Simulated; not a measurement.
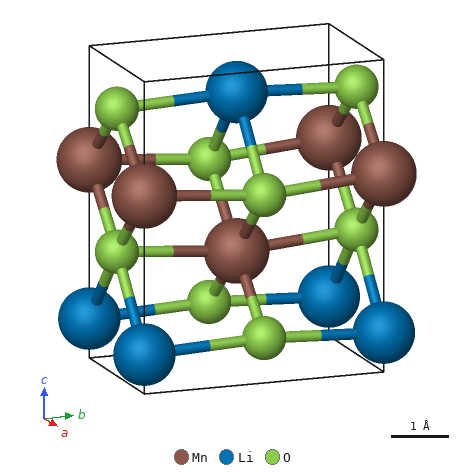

Drawn in the ball-and-stick manner and seen slightly off an axis. The frame is the conventional unit cell; atoms at its boundary are shown with their periodic copies.

Unit-cell dimensions: a = 2.78 Å, b = 4.53 Å, c = 5.71 Å, α = 90.00°, β = 90.00°, γ = 90.00°.

Bond cut-offs: Li–O up to 2.52 Å, Mn–O up to 2.40 Å (cut-off distances).

Determine the stoichiometry.

LiMnO2. The cell holds 2 Li, 2 Mn, 4 O, counting shared atoms by their share.

State the space group and its number.

Pmmn (No. 59), with Mn on 2a, Li on 2a, O on 2b and O on 2b.

What lies around Mn?

Six O in a distorted octahedral arrangement at about 1.9 to 2.3 Å. Not all metal-metal contacts are counted.

In how many dimensions do the bonds extend?

With all bonds counted the structure is a three-dimensional framework. Leaving out the bonds to Li, what remains is MnO2 layers parallel to (001).

The structure is a structure as deposited in the Crystallography Open Database, scaled to 97.4 % of the listed volume; no relaxation was done. It was run through an electronic-structure code as a DFT input.

At this level of theory the cell isn't at rest (compressed, at 4 GPa), so its distances can differ from those at equilibrium, the more so the softer the solid.

Time and hardware: the run behind this (8 atoms in its input) needed 94 s (wall time) on one thread (processor not recorded). The program was a development build.
